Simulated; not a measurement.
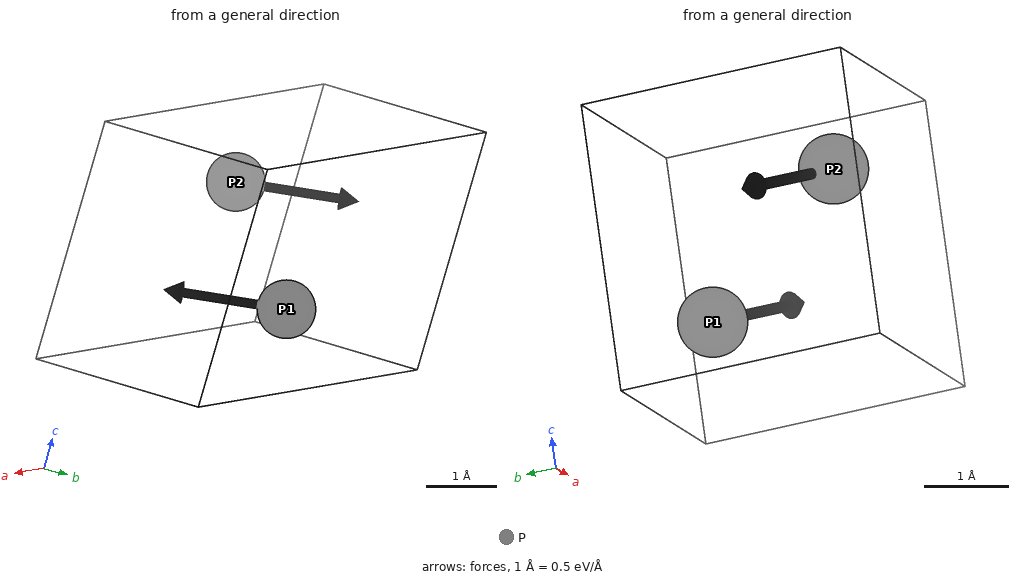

Spheres-only drawing of the structure, looking from two general directions. The edges of the cell (the run's own, in a reduced setting) are marked. The arrows are the computed forces on the atoms.

System: P. All computed values are from DFT PBE, scalar-relativistic, plane waves, PAW. Settings: a 420 eV plane-wave basis, k-points about 0.17 Å⁻¹ apart, Gaussian smearing of 0.1 eV, no spin polarisation.

**Is the structure at a minimum of the energy?**

No. The atoms still feel forces of up to about 0.7 eV/Å, far above a usual threshold of 0.01 to 0.03 eV/Å.

**Which atom carries the strongest force?**

P1 and P2, about 0.7 eV/Å.

The structure comes from a structure listed in the Materials Project. The cell was then strained or its atoms displaced on purpose. A calculation with the program used it as input.

Cost: the PBE single point behind this (2 atoms in its input) took 28 s (wall time) on one thread (processor not recorded). Command: `dft run input.yaml --threads 1 --pin off --max-ram 1331MiB --backend cpu --events-out ev --progress --plain --runs-dir out`. The program was a development build.
